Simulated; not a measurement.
## Geometry relaxation of Cu

Cu (Immm, 3 atoms in the cell), computed with DFT PBE, scalar-relativistic, plane waves, PAW, no spin polarisation.

The structure derives from an entry of the Crystallography Open Database. It belongs to a series of runs on one base structure; here: film's bulk on the substrate's plane, third vector and atoms relaxed.

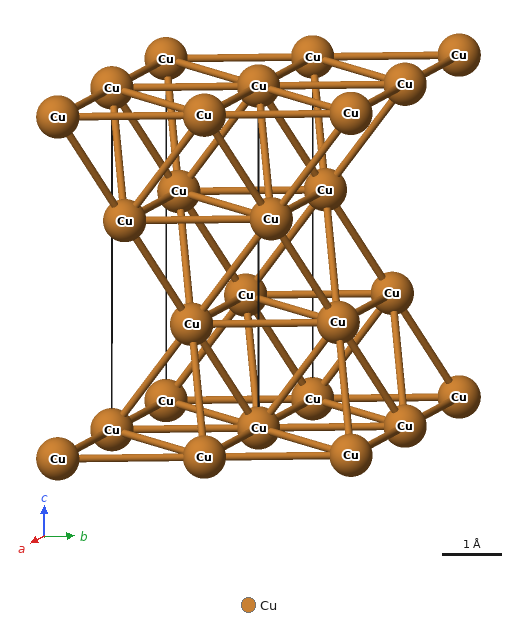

The structure as given in the input (ball-and-stick view of the reduced cell, repeated 2 × 2 × 1, seen slightly off an axis). Near neighbours in the crystal (not all of them lie inside the picture): Cu has 12 Cu at 2.45 to 2.71 Å.

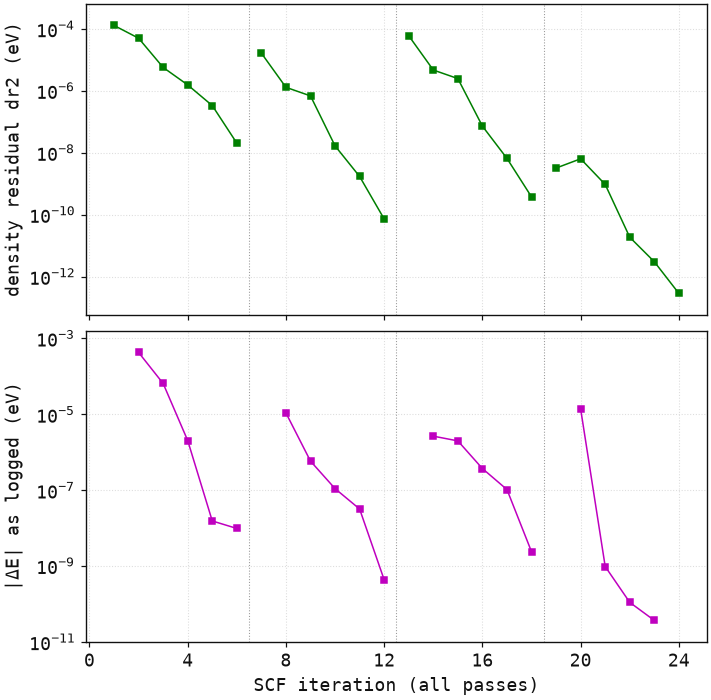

Convergence of the self-consistent field: density residual dr2 and size of the energy change against the SCF iteration. The dotted lines part the SCF passes of the relaxation: geometry steps, rejected trials and re-solves on a re-selected basis. The passes take 6, 6, 6 and 6 iterations.

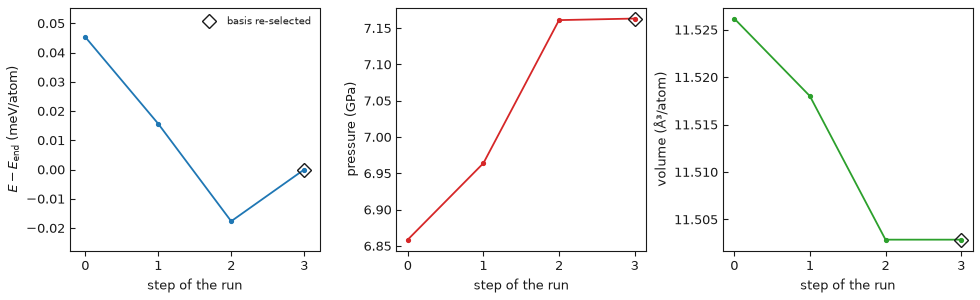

Progress of the relaxation, step by step (the first geometry is step 0 here and step 1 in the log). No atom moves by more than 0.005 Å relative to the cell. After 2 geometry steps the energy has fallen by 0.1 meV per atom. All forces vanish by symmetry, so only the cell relaxes. Pressure: 6.86 GPa at the start and 7.16 GPa at the end. A last SCF at the same geometry on a re-selected plane-wave basis shifts the energy by +0.0 meV per atom.

The input and output of the run follow.

Input file:
```yaml
crystal:
  lattice:
    - [4.2468499285, 0.0, 0.0]
    - [0.0, 6.0059527662, 0.0]
    - [-2.1234249642, 0.0, 1.3556818318]
  atoms:
    - { symbol: Cu, position: [0.0, 0.0, 0.0] }
    - { symbol: Cu, position: [0.3333333333, 0.6666666667, 0.0] }
    - { symbol: Cu, position: [0.6666666667, 0.3333333333, 0.0] }
basis:
  ecutwfc: 420
kpoints:
  mp_grid: { grid: [8, 6, 25] }
hamiltonian:
  xc: pbe
scf:
  occupations: { method: gaussian, width: 0.1 }
output:
  forces: true
  stress: true
  eigenvalues: true
relax:
  adjacent_minimum: "off"
  f_tol: 0.01
  max_steps: 50
  cell: { fix: [a, b, gamma], stress_tol: 0.1 }
```

Run as:
```bash
dft run input.yaml --threads 8 --pin off --max-ram 20480MiB --backend cpu --events-out ev --progress --plain --runs-dir out
```

What the program printed:
```
Warning: crystal.symmetry: narrowed to the stabiliser of the k-point mesh — unitary ops 12 → 6; excluded 6 operations that carry a point of the 8×6×25 mesh (shift [0, 0, 0]) off the mesh (the run samples exactly the mesh kpoints.mp_grid names, as under crystal.symmetry.detect: false, and its converged state has the mesh's symmetry, not the crystal's; ε∞, the Born charges and the force constants of a linear response (`dielectric:` by the response, `phonons.method: dfpt`) are averaged over those of the crystal's operations that the state keeps within a tolerance, where `mesh_tensors`, `unaveraged_element` or `gamma_mean_max_change_ev_ang2` stands beside them; a row that `dielectric.field_direction` solves alone is averaged likewise, with nothing beside; a Γ-centred mesh of equal divisions is mapped onto itself by every operation and keeps the whole group, as does a half-shifted one under kpoints.further_shifts: images)
Engine: dft, x86_64-unknown-linux-gnu
Pseudopotentials: kind: paw
Pseudopotential: Cu, paw, valence charge 19, recommended cutoff 420 eV (normal), Cu.paw
Functional definition: PBE
  parameter kappa = 0.804
  parameter beta = 0.06672455060314922
  exchange = pbe_x(kappa = kappa, mu = beta*pi^2/3)
  correlation = pbe_c(beta = beta)
Crystal: 3 atoms, lattice volume = 34.579 Å³
Basis set: ecut = 420 eV, 683 PW (Γ), exchange–correlation on 60×90×36 points (8 copies of the dense FFT grid, shifted against one another)
Bands: 35, of which v1, the nominal top of the filled ones, is band 29 counted from 1 (28 counted from 0)
Symmetry: 6 space group operations
k-points: 602 of 1200
Non-local potential: Cu, projectors of the file, l = 0: 3, l = 1: 2, l = 2: 3, l = 3: 1
PAW form: soft (Blöchl's): semilocal exchange-correlation on the pseudo side does not see the compensation charge
PAW one-centre angular grid: Cu, 590 points (default); XC on 64 Gauss nodes
Initial density: superposition of atomic densities (neutral atoms: chi_scale 0, normalization atom), corrected by the library's trained network
Initial wavefunctions: pseudopotential atomic-orbital guess
Functional: x = pbe(κ = 0.804, μ = 0.2195149727645171), c = pbe(β = 0.06672455060314922)
SCF iter   1: F=—  HF=-19875.412477 eV  |F-HF|=—  |Δ(HF+E_count)|=         —  Δρ=1.02e-3  dr2=1.28e-4  ethr=1.77e-3  ⟨swp⟩=5.2  Hψ=68772  notcnv=0  defer=242
preconditioner: auto → Kerker (q_TF=auto, 2.965 Å⁻¹)  [metal: Δε(μ)=0.008 eV  Ē_g=11.433 eV  σ=0.100 eV  W_gap=0.04  n_scr=18 (ndim 8)  ℏωp=36.3 eV  f_vac=0.000  D(μ)=0.98/eV (n_scr^D=4)]
SCF iter   2: F=—  HF=-19875.412902 eV  |F-HF|=—  |Δ(HF+E_count)|=   4.26e-4  Δρ=5.91e-4  dr2=4.96e-5  ethr=2.24e-7  ⟨swp⟩=3.0  Hψ=51688  notcnv=0  defer=243
SCF iter   3: F=—  HF=-19875.412967 eV  |F-HF|=—  |Δ(HF+E_count)|=   6.47e-5  Δρ=2.02e-4  dr2=5.65e-6  ethr=8.70e-8  ⟨swp⟩=2.0  Hψ=29965  notcnv=0  defer=243
SCF iter   4: F=—  HF=-19875.412965 eV  |F-HF|=—  |Δ(HF+E_count)|=   2.02e-6  Δρ=7.64e-5  dr2=1.54e-6  ethr=9.91e-9  ⟨swp⟩=2.0  Hψ=35299  notcnv=0  defer=243
SCF iter   5: F=—  HF=-19875.412965 eV  |F-HF|=—  |Δ(HF+E_count)|=   1.53e-8  Δρ=3.41e-5  dr2=3.32e-7  ethr=2.70e-9  ⟨swp⟩=1.0  Hψ=20047  notcnv=0  defer=243
SCF iter   6: F=-19875.412965 eV  HF=-19875.412965 eV  |F-HF|=2.42e-8  |Δ(HF+E_count)|=   9.71e-9  Δρ=8.20e-6  dr2=2.04e-8  ethr=1.75e-10  ⟨swp⟩=6.6  Hψ=74977  notcnv=0
SCF 1 converged in 6 iterations: F = -19875.412965 eV  dr2 = 2.04e-8
  greatest PAW one-centre occupation: 1.000 electrons in one spin orbital (limit 2), on the Cu atom at site 2 (counted from 0), in its partial waves of l = 0
relax step   1: F+E_penalty+E_count = -19875.41296501 eV  Δ(F+E_penalty+E_count) = +0.000e0 eV  max|allowed force component| = 6.895e-27 eV/Å  Δτ_max = 0.0000 Å  P = +6.859 GPa  Ω = 34.579 Å³  fix = [a, b, gamma]  reactions: a +9.069, b +11.831 GPa; gamma +3.695 GPa/rad  (6 SCF iters, dr2 threshold 1.00e-7 eV, accepted)
Crystal: 3 atoms, lattice volume = 34.554 Å³
Basis set: ecut = 420 eV, 681 PW (Γ), exchange–correlation on 60×90×36 points (8 copies of the dense FFT grid, shifted against one another)
Initial density: handed on by an earlier stage of this run
Initial wavefunctions: those handed on with the density
iter 1 solved again at ethr=3.23e-8 eV; its pass at ethr=3.10e-3 eV (dr2=1.84e-5 eV) is discarded
SCF iter   1: F=—  HF=-19875.413043 eV  |F-HF|=—  |Δ(HF+E_count)|=         —  Δρ=2.75e-4  dr2=1.63e-5  ethr=3.23e-8  ⟨swp⟩=2.0  Hψ=86464  notcnv=0
preconditioner: auto → Kerker (q_TF=auto, 2.966 Å⁻¹)  [metal: Δε(μ)=0.004 eV  Ē_g=11.435 eV  σ=0.100 eV  W_gap=0.02  n_scr=18 (ndim 8)  ℏωp=36.3 eV  f_vac=0.000  D(μ)=0.98/eV (n_scr^D=4)]
SCF iter   2: F=—  HF=-19875.413054 eV  |F-HF|=—  |Δ(HF+E_count)|=   1.08e-5  Δρ=6.95e-5  dr2=1.29e-6  ethr=2.86e-8  ⟨swp⟩=2.2  Hψ=28204  notcnv=0
SCF iter   3: F=—  HF=-19875.413054 eV  |F-HF|=—  |Δ(HF+E_count)|=   5.79e-7  Δρ=4.99e-5  dr2=6.82e-7  ethr=2.26e-9  ⟨swp⟩=2.3  Hψ=31506  notcnv=0
iter 4 did not close the SCF: its close was put off for the readings that it lacked (scf_convergence_deferred on its scf_iter line)
SCF iter   4: F=-19875.413054 eV  HF=-19875.413054 eV  |F-HF|=2.20e-8  |Δ(HF+E_count)|=   1.09e-7  Δρ=1.08e-5  dr2=1.66e-8  ethr=1.20e-9  ⟨swp⟩=2.1  Hψ=27269  notcnv=0
iter 5 did not close the SCF: its close was put off for the readings that it lacked (scf_convergence_deferred on its scf_iter line)
SCF iter   5: F=-19875.413054 eV  HF=-19875.413054 eV  |F-HF|=1.13e-10  |Δ(HF+E_count)|=   3.16e-8  Δρ=2.75e-6  dr2=1.71e-9  ethr=2.91e-11  ⟨swp⟩=2.0  Hψ=38251  notcnv=0
SCF iter   6: F=-19875.413054 eV  HF=-19875.413054 eV  |F-HF|=5.82e-11  |Δ(HF+E_count)|=  4.29e-10  Δρ=5.73e-7  dr2=7.27e-11  ethr=3.00e-12  ⟨swp⟩=1.3  Hψ=54202  notcnv=0
SCF 2 converged in 6 iterations: F = -19875.413054 eV  dr2 = 7.27e-11
relax step   2: F+E_penalty+E_count = -19875.41305364 eV  Δ(F+E_penalty+E_count) = -8.864e-5 eV  max|allowed force component| = 1.606e-28 eV/Å  Δτ_max = 0.0000 Å  P = +6.964 GPa  Ω = 34.554 Å³  energy of the carried Pulay correction = +1.936e-5 eV  fix = [a, b, gamma]  reactions: a +9.174, b +11.926 GPa; gamma +3.674 GPa/rad  (6 SCF iters, dr2 threshold 3.00e-7 eV, accepted)
Crystal: 3 atoms, lattice volume = 34.509 Å³
Basis set: ecut = 420 eV, 673 PW (Γ), exchange–correlation on 60×90×36 points (8 copies of the dense FFT grid, shifted against one another)
iter 1 solved again at ethr=1.22e-7 eV; its pass at ethr=3.10e-3 eV (dr2=6.96e-5 eV) is discarded
SCF iter   1: F=—  HF=-19875.413154 eV  |F-HF|=—  |Δ(HF+E_count)|=         —  Δρ=5.26e-4  dr2=5.94e-5  ethr=1.22e-7  ⟨swp⟩=2.0  Hψ=86766  notcnv=0
preconditioner: auto → Kerker (q_TF=auto, 2.966 Å⁻¹)  [metal: Δε(μ)=0.008 eV  Ē_g=11.448 eV  σ=0.100 eV  W_gap=0.05  n_scr=18 (ndim 8)  ℏωp=36.3 eV  f_vac=0.000  D(μ)=0.97/eV (n_scr^D=4)]
SCF iter   2: F=—  HF=-19875.413156 eV  |F-HF|=—  |Δ(HF+E_count)|=   2.64e-6  Δρ=1.35e-4  dr2=4.66e-6  ethr=1.04e-7  ⟨swp⟩=2.1  Hψ=28213  notcnv=0
SCF iter   3: F=—  HF=-19875.413154 eV  |F-HF|=—  |Δ(HF+E_count)|=   1.98e-6  Δρ=9.48e-5  dr2=2.47e-6  ethr=8.17e-9  ⟨swp⟩=2.2  Hψ=31336  notcnv=0
iter 4 did not close the SCF: its close was put off for the readings that it lacked (scf_convergence_deferred on its scf_iter line)
SCF iter   4: F=-19875.413154 eV  HF=-19875.413154 eV  |F-HF|=7.48e-8  |Δ(HF+E_count)|=   3.69e-7  Δρ=2.19e-5  dr2=7.20e-8  ethr=4.34e-9  ⟨swp⟩=2.1  Hψ=27163  notcnv=0
iter 5 did not close the SCF: its close was put off for the readings that it lacked (scf_convergence_deferred on its scf_iter line)
SCF iter   5: F=-19875.413154 eV  HF=-19875.413154 eV  |F-HF|=7.79e-10  |Δ(HF+E_count)|=   1.03e-7  Δρ=5.44e-6  dr2=6.55e-9  ethr=1.26e-10  ⟨swp⟩=2.0  Hψ=38246  notcnv=0
SCF iter   6: F=-19875.413154 eV  HF=-19875.413154 eV  |F-HF|=2.47e-10  |Δ(HF+E_count)|=   2.36e-9  Δρ=1.24e-6  dr2=3.76e-10  ethr=1.15e-11  ⟨swp⟩=2.0  Hψ=60532  notcnv=0
SCF 3 converged in 6 iterations: F = -19875.413154 eV  dr2 = 3.76e-10
relax step   3: F+E_penalty+E_count = -19875.41315400 eV  Δ(F+E_penalty+E_count) = -1.004e-4 eV  max|allowed force component| = 1.224e-28 eV/Å  Δτ_max = 0.0000 Å  P = +7.161 GPa  Ω = 34.509 Å³  energy of the carried Pulay correction = +5.531e-5 eV  fix = [a, b, gamma]  reactions: a +9.373, b +12.098 GPa; gamma +3.632 GPa/rad  (6 SCF iters, dr2 threshold 1.79e-7 eV, accepted)
Initial wavefunctions: pseudopotential atomic-orbital guess (no wavefunctions were taken with the density)
iter 1 solved again at ethr=1.65e-9 eV; its pass at ethr=3.10e-3 eV (dr2=9.40e-7 eV) is discarded
SCF iter   1: F=—  HF=-19875.413087 eV  |F-HF|=—  |Δ(HF+E_count)|=         —  Δρ=7.90e-6  dr2=3.20e-9  ethr=1.65e-9  ⟨swp⟩=3.9  Hψ=135556  notcnv=0
preconditioner: auto → Kerker (q_TF=auto, 2.966 Å⁻¹)  [metal: Δε(μ)=0.008 eV  Ē_g=11.451 eV  σ=0.100 eV  W_gap=0.04  n_scr=18 (ndim 8)  ℏωp=36.3 eV  f_vac=0.000  D(μ)=0.96/eV (n_scr^D=4)]
SCF iter   2: F=—  HF=-19875.413101 eV  |F-HF|=—  |Δ(HF+E_count)|=   1.37e-5  Δρ=6.17e-6  dr2=6.37e-9  ethr=5.62e-12  ⟨swp⟩=2.0  Hψ=38261  notcnv=0
SCF iter   3: F=—  HF=-19875.413101 eV  |F-HF|=—  |Δ(HF+E_count)|=  9.60e-10  Δρ=2.31e-6  dr2=9.45e-10  ethr=5.62e-12  ⟨swp⟩=2.4  Hψ=30917  notcnv=0
SCF iter   4: F=—  HF=-19875.413101 eV  |F-HF|=—  |Δ(HF+E_count)|=  1.09e-10  Δρ=2.51e-7  dr2=1.87e-11  ethr=1.66e-12  ⟨swp⟩=2.0  Hψ=31007  notcnv=0
iter 5 did not close the SCF: its close was put off for the readings that it lacked (scf_convergence_deferred on its scf_iter line)
SCF iter   5: F=-19875.413101 eV  HF=-19875.413101 eV  |F-HF|=0.00e0  |Δ(HF+E_count)|=  3.64e-11  Δρ=1.09e-7  dr2=3.03e-12  ethr=1.00e-12  ⟨swp⟩=1.0  Hψ=21070  notcnv=0
SCF iter   6: F=-19875.413101 eV  HF=-19875.413101 eV  |F-HF|=0.00e0  |Δ(HF+E_count)|=    0.00e0  Δρ=3.05e-8  dr2=2.88e-13  ethr=1.00e-12  ⟨swp⟩=2.0  Hψ=57591  notcnv=0
SCF 4 converged in 6 iterations: F = -19875.413101 eV  dr2 = 2.88e-13
relax step   4: F+E_penalty+E_count = -19875.41310057 eV  Δ(F+E_penalty+E_count) = +5.342e-5 eV  max|allowed force component| = 2.132e-28 eV/Å  Δτ_max = 0.0000 Å  P = +7.163 GPa  Ω = 34.509 Å³  fix = [a, b, gamma]  reactions: a +9.375, b +12.100 GPa; gamma +3.631 GPa/rad  stress off target by 1.61e-2 GPa on what of the cell is left free  SCF on the basis re-selected at this cell (its energy is not comparable with the rows above)  (6 SCF iters)
basis re-selected at this cell: Δ(F+E_penalty+E_count) = +5.342e-5 eV, ΔP = +0.002 GPa vs the last step (what re-selecting the basis moved, of the pressure what is left beyond the Pulay correction that the steps carried, after the strain that the cell walked since its last selection, with what the two solves' SCF thresholds leave and, on support functions, any second-order correction that the steps lacked; it is no measure of the basis error at this ecutwfc). This SCF's stress stands 1.61e-2 GPa from its target on what of the cell is left free (relax.cell.stress_tol is 1.00e-1 GPa) and its largest allowed force component is 2.13e-28 eV/Å (relax.f_tol is 1.00e-2 eV/Å): within both
SCF converged after 6 iterations
Free energy (F): -19875.413101 eV
Harris-Foulkes:  -19875.413101 eV  (|F-HF|=0.00e0)
Internal energy: -19875.408276 eV  (E = F + TS)
E sigma→0 (E₀):  -19875.410688 eV
Entropy (-TS):   -0.004824 eV (-1.608 meV/atom)
Fermi energy:    17.383197 eV
--- Per-component energies (eV) ---
  E_band       = -1049.816218
  E_kinetic    = 901.181826
  E_local      = -12022.314990  (includes V_loc(G=0)·N_el)
  E_nonlocal   = 1168.388679
  E_hartree    = 5301.982759
  E_xc         = -269.578801
  E_vxc        = -347.955172  (∫ρ·V_xc dr)
  E_paw        = -4987.353797  (= ΣΔE_a)
  E_vpaw       = -1353.083030  (= ΣTr[D̂ρ^β])
  E_aug_tail   = 0.000924  (compensation charges beyond the density's cutoff)
  E_ewald      = -9967.714876
  E_smearing   = -0.004824  (= −TS)
  E_closure    = -0.000000  (closes the sum)
  Σ components = -19875.413101   (vs F -19875.413101, Δ=0.00e0)
--- Forces (eV/Å), atoms counted from 1 ---
  atom   1  Cu     0.00000000    -0.00000000     0.00000000
  atom   2  Cu     0.00000000     0.00000000     0.00000000
  atom   3  Cu    -0.00000000     0.00000000    -0.00000000
  max |Σ_I F_I| component: 2.36e-28 eV/Å
--- Stress (GPa, compression-positive) ---
        9.374655      -3.631213       0.015000
       -3.631213      12.100136      -0.024382
        0.015000      -0.024382       0.014983
  P = ⅓ Tr σ = 7.1633 GPa (71.633 kbar)
--- Band table (eV; the first three rows and the last of 602) ---
  k-point 0: bands = ["-95.3053", "-95.2906", "-95.2906", "-52.7224", "-52.7224", "-52.6272", "-52.6272", "-52.6203", "-52.6142", "-52.6142", "-52.6067", "-52.5974", "7.7310", "11.3538", "11.3538", "13.9250", "13.9877", "13.9877", "14.2916", "14.3658", "14.3658", "14.4553", "14.6731", "14.6731", "15.0271", "15.2938", "15.3710", "15.3710", "15.4647", "15.4647", "27.1814", "27.1814", "37.5389", "37.5389", "37.6991"]
  k-point 1: bands = ["-95.3048", "-95.2904", "-95.2904", "-52.7221", "-52.7219", "-52.6293", "-52.6292", "-52.6209", "-52.6150", "-52.6148", "-52.6083", "-52.6001", "7.8692", "11.4557", "11.4602", "13.9080", "13.9616", "13.9625", "14.2160", "14.2175", "14.2954", "14.4786", "14.7080", "14.7093", "15.0156", "15.3008", "15.3920", "15.3925", "15.6321", "15.6342", "27.2736", "27.2880", "35.0902", "35.1945", "38.1642"]
  k-point 2: bands = ["-95.3034", "-95.2898", "-95.2898", "-52.7210", "-52.7206", "-52.6351", "-52.6348", "-52.6227", "-52.6171", "-52.6167", "-52.6132", "-52.6078", "8.2784", "11.7473", "11.7557", "13.8632", "13.8635", "13.8642", "13.9698", "13.9718", "14.2953", "14.5469", "14.8196", "14.8213", "14.9855", "15.3301", "15.3766", "15.3780", "16.0432", "16.0488", "27.5650", "27.5941", "32.5421", "32.6379", "36.0260"]
  k-point 601: bands = ["-95.2920", "-95.2864", "-95.2851", "-52.7220", "-52.7203", "-52.7131", "-52.6660", "-52.6582", "-52.6410", "-52.6326", "-52.6302", "-52.6053", "11.9839", "12.4861", "12.6600", "13.0803", "13.0957", "14.1448", "14.3823", "14.6796", "14.7484", "15.3294", "15.3560", "15.3575", "15.6301", "15.6870", "15.8156", "15.8805", "17.5570", "18.9440", "20.7855", "25.6481", "26.7559", "27.2276", "28.2015"]
--- Relaxed structure (3 steps of the walk, 3 accepted, 1 SCFs on fresh bases) ---
  F+E_penalty+E_count = -19875.41310057 eV   max|allowed force component| = 2.132e-28 eV/Å   (the final SCF, on the basis selected at the relaxed cell)
  cell:  # Å, volume = 34.5086 Å³
    - [4.246847239459221, 3.15630296848519e-6, 0.0047791095494672375]
    - [4.463686318659969e-6, 6.005947526879537, -0.007933106268291355]
    - [-2.1218980296311605, -0.001792262903150343, 1.350557088274976]
  atoms:
    - { symbol: Cu, position: [-2.4663813419948483e-36, 0.0, -4.9327626840477723e-36] }
    - { symbol: Cu, position: [0.33333333333333326, 0.6666666666666665, 0.0] }
    - { symbol: Cu, position: [0.6666666666666666, 0.33333333333333326, -5.963111948670274e-19] }
```

Trajectory as extended XYZ (Å, eV, eV/Å), 4 frames, from step=1 to step=4:
```
3
Lattice="4.2469 0.0000 0.0000 0.0000 6.0060 0.0000 -2.1234 0.0000 1.3557" Properties=species:S:1:pos:R:3:forces:R:3 step=1 energy=-19875.41296 pressure_GPa=6.86
Cu    0.0000    0.0000    0.0000    0.0000   0.0000   0.0000
Cu    1.4156    4.0040    0.0000    0.0000   0.0000   0.0000
Cu    2.8312    2.0020    0.0000    0.0000   0.0000   0.0000
3
Lattice="4.2469 0.0000 0.0013 0.0000 6.0060 -0.0020 -2.1230 -0.0005 1.3541" Properties=species:S:1:pos:R:3:forces:R:3 step=2 energy=-19875.41305 pressure_GPa=6.96
Cu    0.0000    0.0000    0.0000    0.0000   0.0000   0.0000
Cu    1.4156    4.0040   -0.0009    0.0000   0.0000   0.0000
Cu    2.8312    2.0020    0.0002    0.0000   0.0000   0.0000
3
Lattice="4.2468 0.0000 0.0048 0.0000 6.0059 -0.0079 -2.1219 -0.0018 1.3506" Properties=species:S:1:pos:R:3:forces:R:3 step=3 energy=-19875.41315 pressure_GPa=7.16
Cu    0.0000    0.0000    0.0000    0.0000   0.0000   0.0000
Cu    1.4156    4.0040   -0.0037    0.0000   0.0000   0.0000
Cu    2.8312    2.0020    0.0005    0.0000   0.0000   0.0000
3
Lattice="4.2468 0.0000 0.0048 0.0000 6.0059 -0.0079 -2.1219 -0.0018 1.3506" Properties=species:S:1:pos:R:3:forces:R:3 step=4 energy=-19875.41310 pressure_GPa=7.16
Cu    0.0000    0.0000    0.0000    0.0000   0.0000   0.0000
Cu    1.4156    4.0040   -0.0037    0.0000   0.0000   0.0000
Cu    2.8312    2.0020    0.0005    0.0000   0.0000   0.0000
```

Results in brief:

| quantity | value |
| --- | --- |
| outcome | converged |
| space group (tolerance 0.01 Å) | Immm (71) |
| electrons treated | 57 |
| free energy | −19875.4131 eV |
| Fermi energy | 17.383 eV |
| gap on the k-point mesh | none (metallic) |
| pressure | 7.16 GPa |
| final volume | 34.51 Å³ |
| largest force (length of the vector) at the end | under 0.001 eV/Å |
| final cell | a = 4.247 Å, b = 6.006 Å, c = 2.515 Å, α = 90.08°, β = 147.46°, γ = 90.00° |
| hardware | 8 threads of Intel Xeon @ 2.70GHz, 189 GiB of memory available, shared host |
| wall time | 42 s (CPU time 4.7 min) |
| peak memory | 0.92 GiB |

Warnings of the run: the k-point mesh lowers the symmetry that the run can use.
